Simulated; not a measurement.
System: Te₂W (slab).

Input

```
crystal:
  lattice:
    - [3.452413678, 0.0, 0.0]
    - [0.0, 6.2641894466, 0.0]
    - [0.0, 0.0, 34.3851621442]
  atoms:
    - { symbol: Te, position: [0.5, 0.2023123717, 0.4389522665] }
    - { symbol: Te, position: [0.0, 0.710394921, 0.4567921504] }
    - { symbol: W, position: [0.0, 0.1030063624, 0.4970045967] }
    - { symbol: W, position: [0.5, 0.4597073967, 0.5029555635] }
    - { symbol: Te, position: [0.5, 0.8523209656, 0.543172476] }
    - { symbol: Te, position: [0.0, 0.3603961217, 0.5610082048] }
  periodic: [true, true, false]
basis:
  ecutwfc: 420
kpoints:
  mp_grid: { grid: [10, 6, 1] }
  band_path:
    path:
      - [0.0, 0.0, 0.0]
      - [0.05, 0.0, 0.0]
      - [0.1, 0.0, 0.0]
      - [0.15, 0.0, 0.0]
      - [0.2, 0.0, 0.0]
      - [0.25, 0.0, 0.0]
      - [0.3, 0.0, 0.0]
      - [0.35, 0.0, 0.0]
      - [0.4, 0.0, 0.0]
      - [0.45, 0.0, 0.0]
      - [0.5, 0.0, 0.0]
      - [0.5, 0.05, 0.0]
      - [0.5, 0.1, 0.0]
      - [0.5, 0.15, 0.0]
      - [0.5, 0.2, 0.0]
      - [0.5, 0.25, 0.0]
      - [0.5, 0.3, 0.0]
      - [0.5, 0.35, 0.0]
      - [0.5, 0.4, 0.0]
      - [0.5, 0.45, 0.0]
      - [0.5, 0.5, 0.0]
      - [0.45, 0.5, 0.0]
      - [0.4, 0.5, 0.0]
      - [0.35, 0.5, 0.0]
      - [0.3, 0.5, 0.0]
      - [0.25, 0.5, 0.0]
      - [0.2, 0.5, 0.0]
      - [0.15, 0.5, 0.0]
      - [0.1, 0.5, 0.0]
      - [0.05, 0.5, 0.0]
      - [0.0, 0.5, 0.0]
      - [0.0, 0.45, 0.0]
      - [0.0, 0.4, 0.0]
      - [0.0, 0.35, 0.0]
      - [0.0, 0.3, 0.0]
      - [0.0, 0.25, 0.0]
      - [0.0, 0.2, 0.0]
      - [0.0, 0.15, 0.0]
      - [0.0, 0.1, 0.0]
      - [0.0, 0.05, 0.0]
      - [0.2, 0.0, 0.0]
    npoints: 1
hamiltonian:
  xc: pbe
  dispersion: d3bj
scf:
  occupations: { method: gaussian, width: 0.1 }
  n_extra_bands: 6
output:
  forces: true
  stress: true
  eigenvalues: true
  write_density: true
  write_potential: true
  elf: true
  volumetric_format: npy
```

Command:

```sh
dft run input.yaml --threads 2 --pin off --max-ram 5120MiB --backend cpu --events-out ev --progress --plain --runs-dir out
```

Method: DFT PBE+D3(BJ), scalar-relativistic, plane waves, PAW.

Question: What can the converged valence pseudo-density and electron localisation function tell about the bonding?

Answer: Te–W (2.82 Å): ρ is about 0.43 e/Å³ halfway; the ELF peaks at about 0.75 between the atoms.

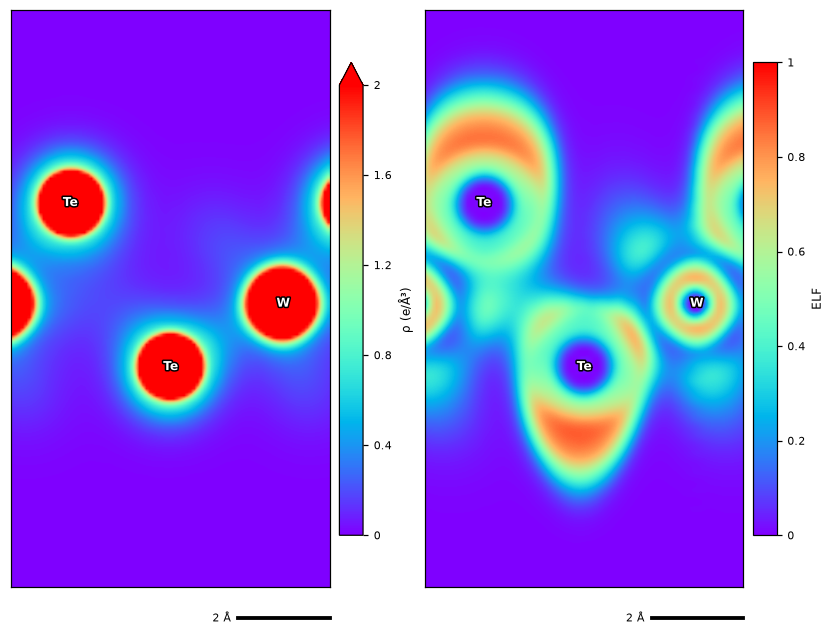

Computed valence pseudo-density and electron localisation function on the (100) plane of the calculation cell, a cut from vacuum to vacuum, in this order. 

The run behind this (6 atoms in its input) took 41 s (wall time) on 2 threads of AMD EPYC 7R13 (Zen 3), with a peak memory of 1.6 GiB. The host was shared with other jobs. The program was a development build.
